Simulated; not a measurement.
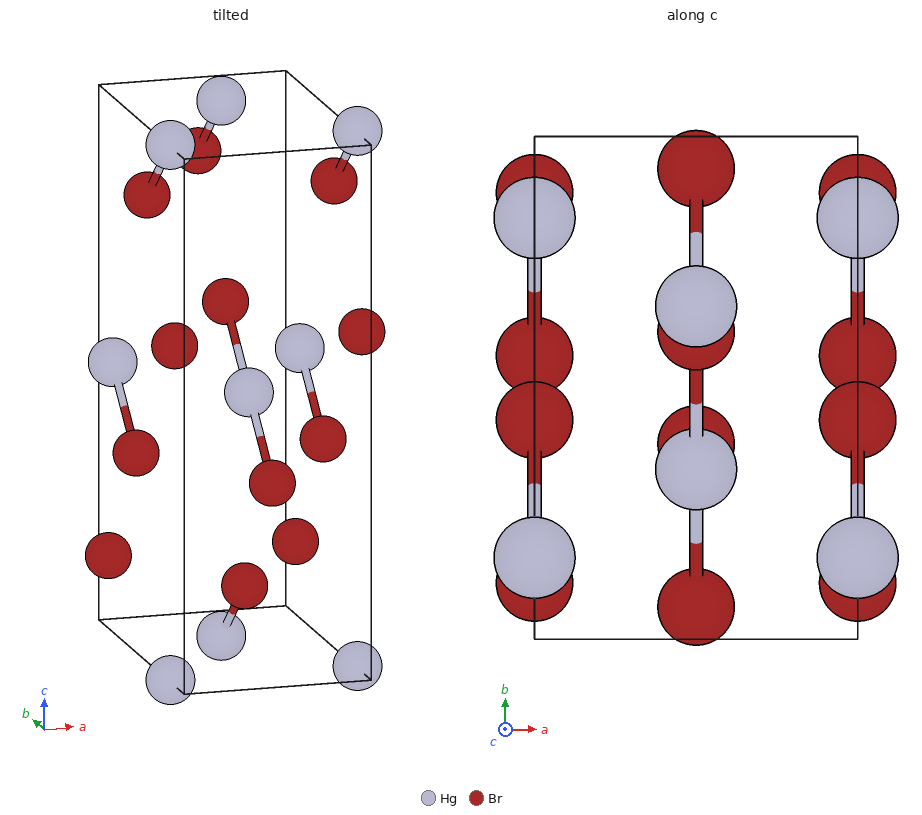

We look at a ball-and-stick model of the crystal slightly off an axis and along the c axis. The parallelepiped is the conventional unit cell.

HgBr2, space group Cmc2_1 (No. 36), a = 4.409 Å, b = 6.858 Å, c = 12.515 Å, α = 90.00°, β = 90.00°, γ = 90.00°. It goes back to a structure as deposited in the Crystallography Open Database. Earlier steps of the study may have refined or changed the cell and positions. A calculation with the program used it as input.

This one geometry was computed with an electronic-structure code (DFT, plane waves, PAW) at six levels of theory: LDA, r2SCAN, HSE06, Hartree-Fock, PBE with spin-orbit coupling and PBE.

Q: Which level gives the highest pressure at this volume, and what does that say about its equilibrium volume?

A: Highest: Hartree-Fock (4.4 GPa), which points to the largest equilibrium volume. Lowest, with the smallest volume: LDA (-1.9 GPa). Levels within 0.5 GPa of each other can't be told apart.

Q: How does the band gap change with the level of theory?

A: LDA: a gap of 1.98 eV, indirect; PBE with spin-orbit coupling: a gap of 2.15 eV, indirect; PBE: a gap of 2.20 eV, indirect; r2SCAN: a gap of 2.62 eV, indirect; HSE06: a gap of 3.31 eV, indirect; Hartree-Fock: a gap of 9.93 eV, direct.

Q: Collect the results in a table.

A:
| level | cutoff (eV) | k-mesh of the run's cell | gap (eV) | pressure (GPa) |
| --- | --- | --- | --- | --- |
| LDA | 420 | 8×8×2 | 1.98 | -1.9 |
| r2SCAN | 500 | 8×8×2 | 2.62 | 0.9 |
| HSE06 | 420 | 4×4×2 | 3.31 | 1.1 |
| Hartree-Fock | 420 | 4×4×2 | 9.93 | 4.4 |
| PBE with spin-orbit coupling | 420 | 8×8×2 | 2.15 | 2.0 |
| PBE | 420 | 8×8×2 | 2.20 | 2.2 |

Gaps are taken on the k-mesh, the band path or extra points of each run.

Cost: 6 timed runs behind this (inputs of 6 atoms) needed 12 to 80 s of wall time each (median 24 s), on 2 threads of AMD EPYC 7R13 (Zen 3), plus one NVIDIA H100 GPU for 3 of the runs. Among them: LDA single point, 12 s on 2 threads; PBE band structure, 20 s on 2 threads; r2SCAN single point, 23 s on 2 threads; HSE06 single point, 57 s on one NVIDIA H100 GPU, with 2 threads. Each time covers all that its run computed. The hosts were shared, and the program was a development build.
